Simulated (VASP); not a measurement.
## Single-point calculation at one volume of an equation of state of Ni

- system: Ni (P6₃/mmc, 2 atoms in the cell)
- method: Kohn-Sham DFT of a periodic cell, PBEsol, VASP PAW PBE potentials, recommended, spin-polarised (VASP 6.6.1)

The structure derives from a Materials Project entry. It belongs to a series of runs on one base structure; here: equation of state over the scaled cells.

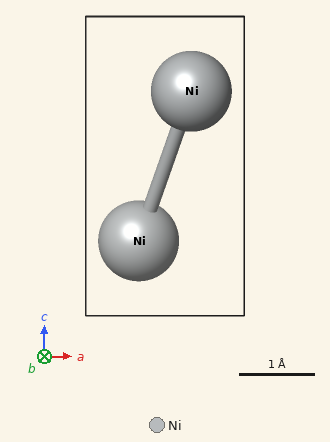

*The structure (ball-and-stick view of the cell of the calculation, along the b axis).*

Near neighbours in the crystal (not all of them lie inside the picture): Ni has 12 Ni at 2.45 Å.

## INCAR
```
SYSTEM = Ni
ALGO = Fast ; EDIFF = 1E-6
ENCUT = 520 ; GGA = PS
ISIF = 2 ; ISMEAR = -1
ISPIN = 2 ; LASPH = .TRUE.
LCHARG = .FALSE. ; LMAXMIX = 4
LORBIT = 11 ; LREAL = .FALSE.
LWAVE = .FALSE. ; MAGMOM = 1 1
NELM = 120 ; PREC = Accurate
SIGMA = 0.05
```

## KPOINTS
```
k-points
0
G
  10 10 6
  0 0 0
```

## POSCAR
```
Ni                                      
1.0
    2.4496036432     -0.0000000000     -0.0000000000
   -1.2248018216      2.1214189843      0.0000000000
    0.0000000000      0.0000000000      4.0106118186
  Ni            
     2
Direct
     0.6666666667000030    0.3333333332999970    0.7500000000000000
     0.3333333332999970    0.6666666667000030    0.2500000000000000
```

Launched with:
```bash
cat potpaw_PBE.64/Ni/POTCAR > POTCAR
mpirun -np 1 vasp_std > vasp.out
```

## Key numbers

| quantity | value |
| --- | --- |
| outcome | converged |
| space group (tolerance 0.01 Å) | P6₃/mmc (194) |
| hardware | 1 thread of Intel Xeon (Sapphire Rapids), 64 GiB of memory available, shared host |
| wall time | 1.9 min |
